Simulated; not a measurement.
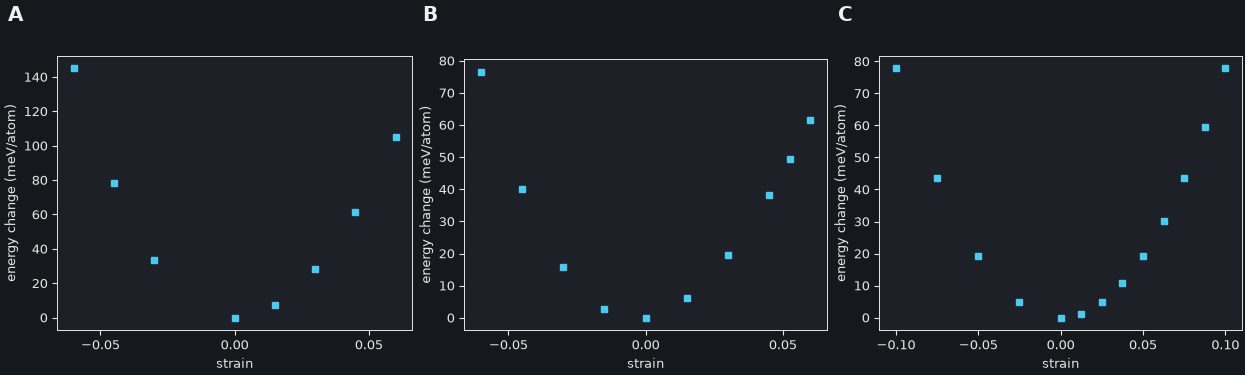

Each panel shows the energy change against strain for one of these solids: Si, P6_3/mmc (No. 194), 13.9 Å³/atom, strain pattern [1, 1, 0, 0, 0, 0]; SnO₂, P4_2/mnm (No. 136), 11.9 Å³/atom, strain pattern [0, 0, 0, 0, 0, 1]; Te₂Mo, P-6m2 (No. 187), 60.8 Å³/atom, strain pattern [1, 1, 0, 0, 0, 0].

Computed with an electronic-structure code: homogeneous strain of a crystal along one Voigt pattern with engineering shear, fractional coordinates fixed, by plane-wave density functional theory with PAW datasets, free energies less that of the undisturbed cell, pressure positive in compression; scalar-relativistic. Level: LDA, no spin polarisation.

Which panel belongs to which solid?

A is Te₂Mo (energy change from 0 meV/atom to 145 meV/atom); B is Si (energy change from 0.00 meV/atom to 76.56 meV/atom); C is SnO₂ (energy change from 0.00 meV/atom to 77.79 meV/atom).

For Si, limits of the calculation: reference crystal is not relaxed.

Run times: 27 of the runs behind this (LDA single point; inputs of 2 to 6 atoms) took 8.6 to 62 s of wall time each (median 22 s), on one thread of AMD EPYC (Zen 3) or Intel Xeon at 2.5 GHz (Skylake/Cascade Lake). The hosts were shared, so the times are rough. The program was a development build.
